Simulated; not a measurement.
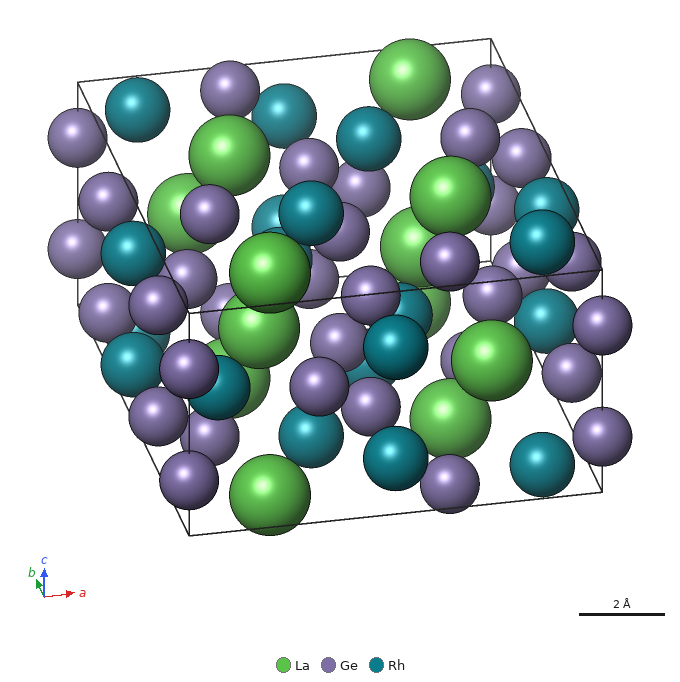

The structure (spheres-only view of the cell 2 times as large as that of the calculation, set on its symmetry axes, seen at an oblique angle). An atom can appear more than once, as a periodic image.

## La2Ge5Rh3: band-structure calculation (part 1 of 2)

La2Ge5Rh3 (Ibam, 20 atoms in the cell), computed with DFT LDA, scalar-relativistic, plane waves, PAW, no spin polarisation.

The structure derives from a Materials Project entry.

Log
```
La: projections on atomic orbitals take those of the free atom [Kr 4d10] 4f0 5s2 5p6 5d1 6s2, of charge +0.00 (hamiltonian.pseudopotentials.projection_atoms); the dataset's partial waves leave at most 1.9e-5 of an orbital's norm unspanned inside its sphere
scf.n_extra_bands = 50 over 143 filled bands (N_el = 286.0): the run solves 193 bands
Engine: dft, x86_64-unknown-linux-gnu
Pseudopotentials: kind: paw
Pseudopotential: La, paw, valence charge 11, recommended cutoff 420 eV (normal), La.paw
Pseudopotential: Ge, paw, valence charge 14, recommended cutoff 420 eV (normal), Ge.paw
Pseudopotential: Rh, paw, valence charge 17, recommended cutoff 420 eV (normal), Rh.paw
Functional definition: SPW92
  exchange = slater_x
  correlation = pw_c
Crystal: 20 atoms, lattice volume = 359.351 Å³
Basis set: ecut = 420 eV, 6969 PW (Γ)
Bands: 193, of which v1, the nominal top of the filled ones, is band 143 counted from 1 (142 counted from 0)
Symmetry: 8 space group operations
Space group: Ibam (ITA 72), of the structure as read, at distance tolerance 7.1e-5 Å
k-points: 95 of 512
Non-local potential: La, projectors of the file, l = 0: 3, l = 1: 2, l = 2: 2, l = 3: 3
Non-local potential: Ge, projectors of the file, l = 0: 2, l = 1: 2, l = 2: 3, l = 3: 1
Non-local potential: Rh, projectors of the file, l = 0: 3, l = 1: 2, l = 2: 2, l = 3: 1
PAW form: soft (Blöchl's): semilocal exchange-correlation on the pseudo side does not see the compensation charge
PAW frozen core: La, regenerated for the run's functional, and the local potential with it (the file was generated under x = pbe(κ = 0.804, μ = 0.2195149727645171), c = pbe(β = 0.06672455060314922))
PAW frozen core: Ge, regenerated for the run's functional, and the local potential with it (the file was generated under x = pbe(κ = 0.804, μ = 0.2195149727645171), c = pbe(β = 0.06672455060314922))
PAW frozen core: Rh, regenerated for the run's functional, and the local potential with it (the file was generated under x = pbe(κ = 0.804, μ = 0.2195149727645171), c = pbe(β = 0.06672455060314922))
PAW one-centre angular grid: La, 590 points (default); XC on 64 Gauss nodes
PAW one-centre angular grid: Ge, 590 points (default); XC on 64 Gauss nodes
PAW one-centre angular grid: Rh, 590 points (default); XC on 64 Gauss nodes
Initial density: superposition of atomic densities (neutral atoms: chi_scale 0, normalization atom), corrected by the library's trained network
Initial wavefunctions: pseudopotential atomic-orbital guess
Functional: x = slater, c = lda
SCF iter   1: F=—  HF=-104151.520578 eV  |F-HF|=—  |Δ(HF+E_count)|=         —  Δρ=9.63e-3  dr2=2.43e-1  ethr=1.77e-3  ⟨swp⟩=5.2  Hψ=61510  notcnv=0  defer=343
preconditioner: auto → Kerker (q_TF=auto, 2.626 Å⁻¹)  [metal: Δε(μ)=0.008 eV  Ē_g=16.662 eV  σ=0.100 eV  W_gap=0.04  n_scr=106 (ndim 8)  ℏωp=29.7 eV  f_vac=0.000  D(μ)=10.63/eV (n_scr^D=72)]
SCF iter   2: F=—  HF=-104151.485610 eV  |F-HF|=—  |Δ(HF+E_count)|=   3.50e-2  Δρ=4.70e-3  dr2=5.81e-2  ethr=8.50e-5  ⟨swp⟩=2.1  Hψ=25597  notcnv=0  defer=3222
SCF iter   3: F=—  HF=-104151.474954 eV  |F-HF|=—  |Δ(HF+E_count)|=   1.07e-2  Δρ=1.13e-3  dr2=3.48e-3  ethr=2.03e-5  ⟨swp⟩=2.0  Hψ=22147  notcnv=0  defer=3222
SCF iter   4: F=—  HF=-104151.473444 eV  |F-HF|=—  |Δ(HF+E_count)|=   1.51e-3  Δρ=4.33e-4  dr2=1.02e-3  ethr=1.22e-6  ⟨swp⟩=2.6  Hψ=27463  notcnv=0  defer=3222
SCF iter   5: F=—  HF=-104151.473142 eV  |F-HF|=—  |Δ(HF+E_count)|=   3.02e-4  Δρ=1.50e-4  dr2=1.40e-4  ethr=3.57e-7  ⟨swp⟩=2.0  Hψ=27477  notcnv=0  defer=3222
SCF iter   6: F=—  HF=-104151.473131 eV  |F-HF|=—  |Δ(HF+E_count)|=   1.04e-5  Δρ=3.88e-5  dr2=1.13e-5  ethr=4.90e-8  ⟨swp⟩=2.1  Hψ=24604  notcnv=0  defer=3222
SCF iter   7: F=—  HF=-104151.473529 eV  |F-HF|=—  |Δ(HF+E_count)|=   3.97e-4  Δρ=1.36e-5  dr2=1.23e-6  ethr=3.96e-9  ⟨swp⟩=2.0  Hψ=26870  notcnv=0  defer=3470
SCF iter   8: F=—  HF=-104151.473528 eV  |F-HF|=—  |Δ(HF+E_count)|=   2.03e-7  Δρ=6.57e-6  dr2=1.93e-7  ethr=4.31e-10  ⟨swp⟩=2.0  Hψ=25266  notcnv=0  defer=3470
SCF iter   9: F=-104151.473528 eV  HF=-104151.473528 eV  |F-HF|=2.61e-8  |Δ(HF+E_count)|=   1.59e-7  Δρ=2.18e-6  dr2=2.48e-8  ethr=3.50e-11  ⟨swp⟩=13.8  Hψ=140007  notcnv=0
SCF 1 converged in 9 iterations: F = -104151.473528 eV  dr2 = 2.48e-8
  greatest PAW one-centre occupation: 1.000 electrons in one spin orbital (limit 2), on the Rh atom at site 18 (counted from 0), in its partial waves of l = 0
```

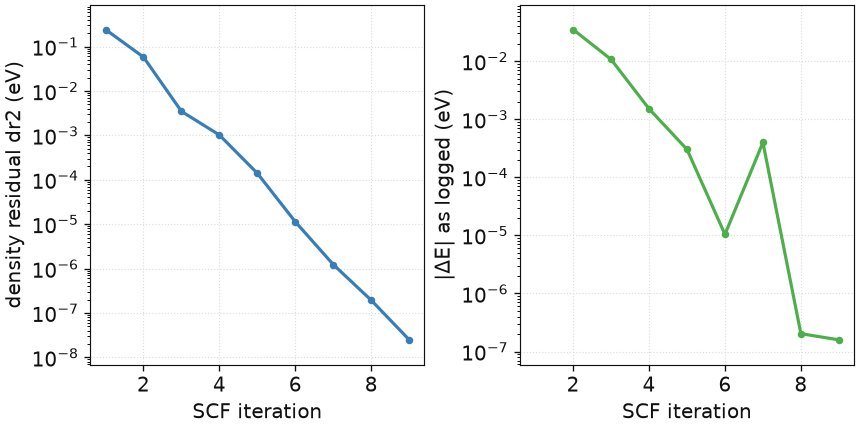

Convergence of the self-consistent field: density residual dr2 and size of the energy change against the SCF iteration. The residual falls at every step.

```
NSCF: frozen V_eff on 114 k-points
NSCF: frozen V_eff on 280 k-points
SCF converged after 9 iterations
Free energy (F): -104151.473528 eV
Harris-Foulkes:  -104151.473528 eV  (|F-HF|=2.61e-8)
Internal energy: -104151.419606 eV  (E = F + TS)
E sigma→0 (E₀):  -104151.446567 eV
Entropy (-TS):   -0.053922 eV (-2.696 meV/atom)
Fermi energy:    15.300775 eV
--- Per-component energies (eV) ---
  E_band       = -1728.840716
  E_kinetic    = 5373.922617
  E_local      = -36362.235943  (includes V_loc(G=0)·N_el)
  E_nonlocal   = 6783.591623
  E_hartree    = 15255.277136
  E_xc         = -2652.321458
  E_vxc        = -2940.305446  (∫ρ·V_xc dr)
  E_paw        = -61180.174087  (= ΣΔE_a)
  E_vpaw       = -5094.382358  (= ΣTr[D̂ρ^β])
  E_aug_tail   = 0.007667  (compensation charges beyond the density's cutoff)
  E_ewald      = -31393.596181
  E_core_change = 24.109021  (= ΣΔE_core)
  E_smearing   = -0.053922  (= −TS)
  E_closure    = 0.000000  (closes the sum)
  Σ components = -104151.473528   (vs F -104151.473528, Δ=0.00e0)
--- Forces (eV/Å), atoms counted from 1 ---
  atom   1  La    -0.00151858     0.00193387     0.00000000
  atom   2  La     0.00151858    -0.00193387     0.00000000
  atom   3  La    -0.00151858    -0.00193387    -0.00000000
  atom   4  La     0.00151858     0.00193387    -0.00000000
  atom   5  Ge    -0.00000000     0.00000000     0.00000000
  atom   6  Ge     0.00000000    -0.00000000     0.00000000
  atom   7  Ge     0.00000000    -0.00168010     0.00000000
  atom   8  Ge     0.00000000     0.00168010     0.00000000
  atom   9  Ge    -0.00000000     0.00168010     0.00000000
  atom  10  Ge    -0.00000000    -0.00168010    -0.00000000
  atom  11  Ge    -0.00051222    -0.00110151    -0.00000000
  atom  12  Ge     0.00051222    -0.00110151     0.00000000
  atom  13  Ge    -0.00051222     0.00110151     0.00000000
  atom  14  Ge     0.00051222     0.00110151     0.00000000
  atom  15  Rh    -0.00182772     0.00068075     0.00000000
  atom  16  Rh     0.00000000    -0.00000000     0.00000000
  atom  17  Rh     0.00182772     0.00068075     0.00000000
  atom  18  Rh    -0.00182772    -0.00068075     0.00000000
  atom  19  Rh     0.00182772    -0.00068075     0.00000000
  atom  20  Rh    -0.00000000     0.00000000     0.00000000
  max |Σ_I F_I| component: 1.99e-17 eV/Å
--- Stress (GPa, compression-positive) ---
        0.015450       0.000000      -0.000000
        0.000000      -0.009823       0.000000
       -0.000000       0.000000       0.007440
  P = ⅓ Tr σ = 0.0044 GPa (0.044 kbar)
--- Band table (eV; the first three rows and the last of 95) ---
  k-point 0: bands = ["-63.0273", "-63.0174", "-62.8790", "-62.8790", "-62.8786", "-62.8785", "-31.1088", "-31.0344", "-31.0206", "-30.9931", "-30.9786", "-30.9686", "-30.9552", "-30.9539", "-30.9531", "-30.9527", "-30.8776", "-30.8769", "-30.8687", "-30.8685", "-30.8417", "-30.8395", "-30.8375", "-30.8363", "-16.8679", "-16.8522", "-16.8406", "-16.8294", "-9.3138", "-9.3110", "-9.2968", "-9.2948", "-9.2943", "-9.2936", "-9.2608", "-9.2581", "-9.2573", "-9.2553", "-9.2061", "-9.2055",
      "-9.2020", "-9.2010", "-9.1975", "-9.1970", "-9.1969", "-9.1912", "-9.1739", "-9.1729", "-9.1686", "-9.1668", "-9.1484", "-9.1482", "-9.1219", "-9.1164", "-9.1149", "-9.1144", "-9.1138", "-9.1116", "-9.1087", "-9.1081", "-9.1062", "-9.1026", "-9.0969", "-9.0966", "-9.0907", "-9.0876", "-9.0853", "-9.0740", "-9.0731", "-9.0644", "-9.0510", "-9.0324", "-9.0162", "-9.0028", "-9.0006", "-8.9857", "-8.9843", "-8.9811", "-0.8870", "-0.8599",
      "-0.8187", "-0.8159", "-0.7914", "-0.7616", "-0.7262", "-0.6966", "-0.6811", "-0.6428", "-0.5359", "-0.5046", "3.5111", "4.4873", "5.5633", "6.2191", "6.2860", "6.8171", "7.1604", "7.4916", "7.5348", "7.5617", "10.1049", "10.2060", "10.3901", "10.4916", "10.5098", "10.9432", "11.0713", "11.1227", "11.2019", "11.2106", "11.2153", "11.3777", "11.4640", "11.5306", "11.9760", "12.0447", "12.1938", "12.3384", "12.3667", "12.4177",
      "12.4494", "12.4674", "12.4908", "12.7716", "12.7718", "13.0347", "13.1065", "13.3348", "13.3723", "13.4052", "13.4250", "13.4967", "13.4970", "13.5655", "13.7101", "13.8283", "13.9538", "14.2924", "14.7491", "14.9975", "15.0303", "15.0494", "15.1745", "15.6521", "15.7999", "15.9898", "16.0526", "16.1136", "16.7188", "17.0241", "17.1765", "17.2791", "17.2954", "17.3072", "17.3577", "17.5252", "17.5970", "17.6133", "17.6528", "17.7130",
      "17.7579", "17.7624", "17.7634", "17.7760", "17.8036", "17.8058", "17.8157", "17.8452", "17.8472", "17.8490", "17.8675", "17.9106", "17.9234", "17.9589", "18.0196", "18.0241", "18.0760", "18.1047", "18.1238", "18.5205", "18.5253", "18.5866", "18.6962", "18.7396", "18.8652", "19.0402", "19.4823", "19.5490", "19.6925", "19.7335", "19.7970", "19.8010", "20.1968"]
  k-point 1: bands = ["-63.0273", "-63.0174", "-62.8790", "-62.8790", "-62.8786", "-62.8785", "-31.1088", "-31.0344", "-31.0206", "-30.9931", "-30.9786", "-30.9686", "-30.9552", "-30.9539", "-30.9531", "-30.9527", "-30.8777", "-30.8769", "-30.8687", "-30.8685", "-30.8417", "-30.8395", "-30.8375", "-30.8363", "-16.8674", "-16.8531", "-16.8398", "-16.8297", "-9.3137", "-9.3112", "-9.2967", "-9.2949", "-9.2944", "-9.2937", "-9.2607", "-9.2582", "-9.2573", "-9.2555", "-9.2060", "-9.2055",
      "-9.2022", "-9.2010", "-9.1975", "-9.1970", "-9.1966", "-9.1914", "-9.1738", "-9.1730", "-9.1684", "-9.1667", "-9.1484", "-9.1482", "-9.1217", "-9.1164", "-9.1151", "-9.1143", "-9.1138", "-9.1116", "-9.1089", "-9.1079", "-9.1062", "-9.1027", "-9.0971", "-9.0965", "-9.0906", "-9.0876", "-9.0853", "-9.0741", "-9.0731", "-9.0644", "-9.0511", "-9.0324", "-9.0162", "-9.0028", "-9.0006", "-8.9857", "-8.9843", "-8.9811", "-0.8846", "-0.8685",
      "-0.8255", "-0.8146", "-0.7843", "-0.7605", "-0.7360", "-0.6910", "-0.6795", "-0.6311", "-0.5422", "-0.5078", "3.5589", "4.4773", "5.5476", "6.2006", "6.2550", "6.8398", "7.1649", "7.4542", "7.5422", "7.5558", "10.0147", "10.1064", "10.4752", "10.5037", "10.6021", "10.8685", "11.0768", "11.1164", "11.1381", "11.2957", "11.3108", "11.3478", "11.4995", "11.5634", "12.0017", "12.0128", "12.2272", "12.2762", "12.3003", "12.4290",
      "12.4838", "12.5063", "12.5839", "12.7591", "12.8042", "13.0228", "13.1311", "13.2995", "13.3362", "13.3736", "13.4103", "13.4555", "13.5867", "13.5917", "13.7628", "13.9192", "13.9471", "14.3123", "14.6297", "14.8330", "14.8687", "15.2280", "15.2546", "15.4932", "15.8008", "15.8904", "16.1396", "16.2394", "16.7445", "17.0488", "17.0707", "17.2363", "17.2482", "17.3592", "17.3997", "17.5436", "17.5985", "17.6038", "17.6496", "17.7255",
      "17.7595", "17.7611", "17.7748", "17.7829", "17.7912", "17.8061", "17.8107", "17.8444", "17.8458", "17.8527", "17.8668", "17.9046", "17.9157", "17.9567", "17.9940", "18.0518", "18.0744", "18.0759", "18.1536", "18.4177", "18.5264", "18.6087", "18.6995", "18.7922", "18.9137", "19.0641", "19.4223", "19.4581", "19.6823", "19.7652", "19.7681", "19.9451", "20.2067"]
```

Run time: the LDA single point behind this (20 atoms in its input) took 7.7 min of wall time on 8 threads of Intel Xeon at 2.5 GHz (Skylake/Cascade Lake), with a peak memory of 11 GiB. Command: `dft run input.yaml --threads 8 --pin off --max-ram 22528MiB --backend cpu --events-out ev --progress --plain --runs-dir out`. The host was shared, so the time is rough. The program was a development build.
